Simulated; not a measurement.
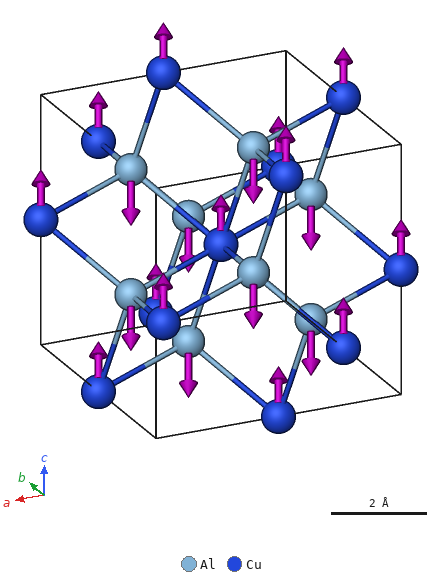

The lowest optical mode of a crystal of Al2Cu, space group Fm-3m (No. 225), at the zone centre. The purple arrows are the displacements of the atoms (eigenvector over the root of the mass), of arbitrary overall length and sign. A ball-and-stick model of the conventional cell (4 times the calculation's cell), seen from a free direction. Lengths and directions refer to the drawn axes.

Theory: DFT r2SCAN, scalar-relativistic, plane waves, PAW. Set-up: plane-wave cutoff 500 eV; k-point mesh 16 × 16 × 16; occupations gaussian; smearing width 0.15 eV; no spin polarisation.

Is the structure stable against all modes at this point?

Yes: this softest mode has a real frequency, and so have all others here. That speaks for this wave vector alone: the rest of the zone isn't judged here. This is the T₁u mode (triply degenerate; one member of the set is drawn) at 269 cm⁻¹, the lowest optical level, infrared-active by symmetry. The Al sublattice moves against the Cu sublattice, along c; the kinetic energy is shared as Al 54 %, Cu 46 %. In this calculation the crystal has no gap, so free carriers would screen its infrared response.

Timing: the r2SCAN phonon run behind this took 2.8 min on 2 threads of Intel Xeon Platinum 8375C (Ice Lake), with a peak memory of 1.7 GiB. Command: `dft run input.yaml --threads 2 --pin off --max-ram 5120MiB --backend cpu --events-out ev --progress --plain --runs-dir out`. The host was shared with other jobs. The program was a development build.
